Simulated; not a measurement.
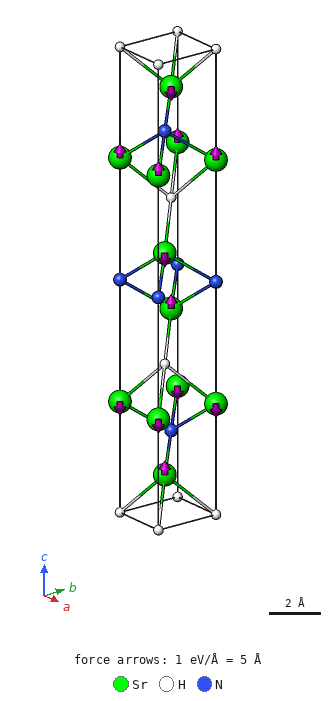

A changed version of solid Sr2HN (built on the database structure type) at its r2SCAN-relaxed geometry, with the computed forces as purple arrows. Style: ball-and-stick. Shown: the conventional cell (3 times the calculation's cell), slightly off an axis. Lengths and directions refer to the drawn axes.

Computed with DFT, HSE06, plane waves, PAW. (plane-wave cutoff 420 eV; k-point mesh 6 × 6 × 6; occupations fixed; no spin polarisation)

Q: Describe the distortion and the response.

A: The cell is strained by 0.0 % along c and +1.2 % across it (volume +2.4 %). The atoms were relaxed with r2SCAN under that strain, and this is a single point on that geometry. The energy rises by 2.7 meV per atom. The pressure goes from −0.3 to −1.5 GPa. The principal stresses (compression positive) are −0.7 GPa along c and −1.8 GPa across it. The largest forces, 0.12 eV/Å, act on 2 Sr atoms of the calculation's cell. The band gap: 2.72 eV before, 2.74 eV after. Among the bonded contacts that change: H–Sr 2.838 → 2.863 Å, N–Sr 2.584 → 2.602 Å. The space group stays R-3m (No. 166).

Timing: of two timed runs behind this (HSE06 single point; inputs of 4 atoms), the shorter took 1.8 min of wall time and the longer 1.9 min, on 4 threads of Intel Xeon Platinum 8259CL (Skylake/Cascade Lake). The hosts were shared, so the times are rough. The program was a development build.
